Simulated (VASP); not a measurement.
# In₂O₃: geometry relaxation (part 4 of 4)

In₂O₃ (R-3c, 10 atoms in the cell); Kohn-Sham DFT of a periodic cell, LDA, VASP PAW LDA potentials, recommended, no spin polarisation (VASP 6.6.1); cutoff 600 eV, 6×6×6 k-mesh, fermi-dirac of 0.05 eV. The structure derives from an entry of the Crystallography Open Database.

Geometry of the input (Å; fractional positions):
```
2.7435  1.5840  4.8367
-2.7435  1.5840  4.8367
0.0000  -3.1679  4.8367
In 0.3573  0.3573  0.3573
In 0.1427  0.1427  0.1427
In 0.6427  0.6427  0.6427
In 0.8573  0.8573  0.8573
O  0.5480  0.9520  0.2500
O  0.2500  0.5480  0.9520
O  0.9520  0.2500  0.5480
O  0.4520  0.0480  0.7500
O  0.7500  0.4520  0.0480
O  0.0480  0.7500  0.4520
```

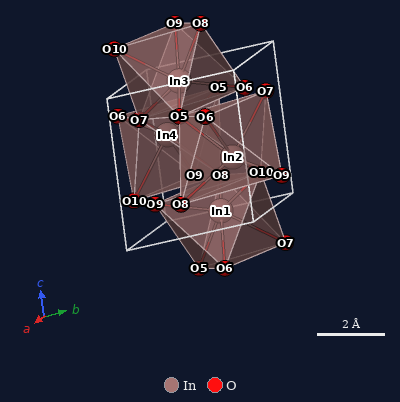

*The geometry at step 7 of the log (polyhedral view of the reduced cell, seen slightly off an axis; polyhedra are completed across the faces of the cell; atoms are numbered from 1 in the order of the input).*

### Trajectory as extended XYZ, continued
```
10
Lattice="2.7321 1.5774 4.8025 -2.7321 1.5774 4.8025 0.0000 -3.1547 4.8025" Properties=species:S:1:pos:R:3:forces:R:3 step=4 energy=-63.68099
In    0.0000    0.0000    5.1452    0.0000   0.0000   0.0567
In    0.0000    0.0000    2.0586    0.0000   0.0000  -0.0567
In    0.0000    0.0000    9.2624    0.0000   0.0000  -0.0567
In    0.0000    0.0000   12.3489    0.0000   0.0000   0.0567
O    -1.1133    1.5774    8.4044   -0.0258   0.0000   0.0000
O    -0.8094   -1.7528    8.4044    0.0129  -0.0224   0.0000
O     1.9227    0.1755    8.4044    0.0129   0.0224   0.0000
O     1.1133   -1.5774    6.0031    0.0258   0.0000   0.0000
O     0.8094    1.7528    6.0031   -0.0129   0.0224   0.0000
O    -1.9227   -0.1755    6.0031   -0.0129  -0.0224   0.0000
10
Lattice="2.7328 1.5778 4.8013 -2.7328 1.5778 4.8013 0.0000 -3.1555 4.8013" Properties=species:S:1:pos:R:3:forces:R:3 step=5 energy=-63.68110
In    0.0000    0.0000    5.1438    0.0000   0.0000   0.0713
In    0.0000    0.0000    2.0581    0.0000   0.0000  -0.0713
In    0.0000    0.0000    9.2601    0.0000   0.0000  -0.0713
In    0.0000    0.0000   12.3457    0.0000   0.0000   0.0713
O    -1.1150    1.5778    8.4023   -0.0044   0.0000   0.0000
O    -0.8089   -1.7545    8.4023    0.0022  -0.0038   0.0000
O     1.9239    0.1767    8.4023    0.0022   0.0038   0.0000
O     1.1150   -1.5778    6.0016    0.0044   0.0000   0.0000
O     0.8089    1.7545    6.0016   -0.0022   0.0038   0.0000
O    -1.9239   -0.1767    6.0016   -0.0022  -0.0038   0.0000
10
Lattice="2.7331 1.5780 4.8020 -2.7331 1.5780 4.8020 0.0000 -3.1559 4.8020" Properties=species:S:1:pos:R:3:forces:R:3 step=6 energy=-63.68180
In    0.0000    0.0000    5.1479    0.0000   0.0000   0.0337
In    0.0000    0.0000    2.0552    0.0000   0.0000  -0.0337
In    0.0000    0.0000    9.2583    0.0000   0.0000  -0.0337
In    0.0000    0.0000   12.3509    0.0000   0.0000   0.0337
O    -1.1165    1.5780    8.4036   -0.0011   0.0000   0.0000
O    -0.8083   -1.7559    8.4036    0.0006  -0.0010   0.0000
O     1.9248    0.1779    8.4036    0.0006   0.0010   0.0000
O     1.1165   -1.5780    6.0026    0.0011   0.0000   0.0000
O     0.8083    1.7559    6.0026   -0.0006   0.0010   0.0000
O    -1.9248   -0.1779    6.0026   -0.0006  -0.0010   0.0000
10
Lattice="2.7333 1.5781 4.8026 -2.7333 1.5781 4.8026 0.0000 -3.1562 4.8026" Properties=species:S:1:pos:R:3:forces:R:3 step=7 energy=-63.68196
In    0.0000    0.0000    5.1506    0.0000   0.0000   0.0106
In    0.0000    0.0000    2.0533    0.0000   0.0000  -0.0106
In    0.0000    0.0000    9.2571    0.0000   0.0000  -0.0106
In    0.0000    0.0000   12.3544    0.0000   0.0000   0.0106
O    -1.1175    1.5781    8.4045    0.0016   0.0000   0.0000
O    -0.8079   -1.7568    8.4045   -0.0008   0.0014   0.0000
O     1.9254    0.1787    8.4045   -0.0008  -0.0014   0.0000
O     1.1175   -1.5781    6.0032   -0.0016   0.0000   0.0000
O     0.8079    1.7568    6.0032    0.0008  -0.0014   0.0000
O    -1.9254   -0.1787    6.0032    0.0008   0.0014   0.0000
10
Lattice="2.7334 1.5781 4.8027 -2.7334 1.5781 4.8027 0.0000 -3.1562 4.8027" Properties=species:S:1:pos:R:3:forces:R:3 step=8 energy=-63.68197
In    0.0000    0.0000    5.1511    0.0000   0.0000   0.0041
In    0.0000    0.0000    2.0529    0.0000   0.0000  -0.0041
In    0.0000    0.0000    9.2569    0.0000   0.0000  -0.0041
In    0.0000    0.0000   12.3551    0.0000   0.0000   0.0041
O    -1.1177    1.5781    8.4046    0.0007   0.0000   0.0000
O    -0.8078   -1.7570    8.4046   -0.0003   0.0006   0.0000
O     1.9255    0.1789    8.4046   -0.0003  -0.0006   0.0000
O     1.1177   -1.5781    6.0033   -0.0007   0.0000   0.0000
O     0.8078    1.7570    6.0033    0.0003  -0.0006   0.0000
O    -1.9255   -0.1789    6.0033    0.0003   0.0006   0.0000
10
Lattice="2.7324 1.5776 4.7973 -2.7324 1.5776 4.7973 0.0000 -3.1551 4.7973" Properties=species:S:1:pos:R:3:forces:R:3 step=9 energy=-63.68209
In    0.0000    0.0000    5.1467    0.0000   0.0000   0.0018
In    0.0000    0.0000    2.0492    0.0000   0.0000  -0.0018
In    0.0000    0.0000    9.2452    0.0000   0.0000  -0.0018
In    0.0000    0.0000   12.3426    0.0000   0.0000   0.0018
O    -1.1177    1.5776    8.3953    0.0036   0.0000   0.0000
O    -0.8073   -1.7567    8.3953   -0.0018   0.0031   0.0000
O     1.9251    0.1792    8.3953   -0.0018  -0.0031   0.0000
O     1.1177   -1.5776    5.9966   -0.0036   0.0000   0.0000
O     0.8073    1.7567    5.9966    0.0018  -0.0031   0.0000
O    -1.9251   -0.1792    5.9966    0.0018   0.0031   0.0000
10
Lattice="2.7326 1.5777 4.7984 -2.7326 1.5777 4.7984 0.0000 -3.1553 4.7984" Properties=species:S:1:pos:R:3:forces:R:3 step=10 energy=-63.68211
In    0.0000    0.0000    5.1476    0.0000   0.0000   0.0027
In    0.0000    0.0000    2.0500    0.0000   0.0000  -0.0027
In    0.0000    0.0000    9.2476    0.0000   0.0000  -0.0027
In    0.0000    0.0000   12.3452    0.0000   0.0000   0.0027
O    -1.1177    1.5777    8.3972    0.0033   0.0000   0.0000
O    -0.8074   -1.7568    8.3972   -0.0017   0.0029   0.0000
O     1.9252    0.1791    8.3972   -0.0017  -0.0029   0.0000
O     1.1177   -1.5777    5.9980   -0.0033   0.0000   0.0000
O     0.8074    1.7568    5.9980    0.0017  -0.0029   0.0000
O    -1.9252   -0.1791    5.9980    0.0017   0.0029   0.0000
```

### Summary

- outcome: converged
- space group (tolerance 0.01 Å): R-3c (167)
- electrons treated: 88
- free energy: −63.6821 eV
- Fermi energy: 6.256 eV
- gap on the k-point mesh: 1.30 eV
- pressure: 0.07 GPa
- final volume: 124.12 Å³
- largest force (length of the vector) at the end: 0.003 eV/Å
- final cell: a = 5.743 Å, b = 5.743 Å, c = 5.743 Å, α = 56.83°, β = 56.83°, γ = 56.83°
- hardware: 8 threads of Intel Xeon (Sapphire Rapids), 360 GiB of memory available, shared host
- wall time: 5.7 min (CPU time 45 min)
- peak memory: 0.41 GiB
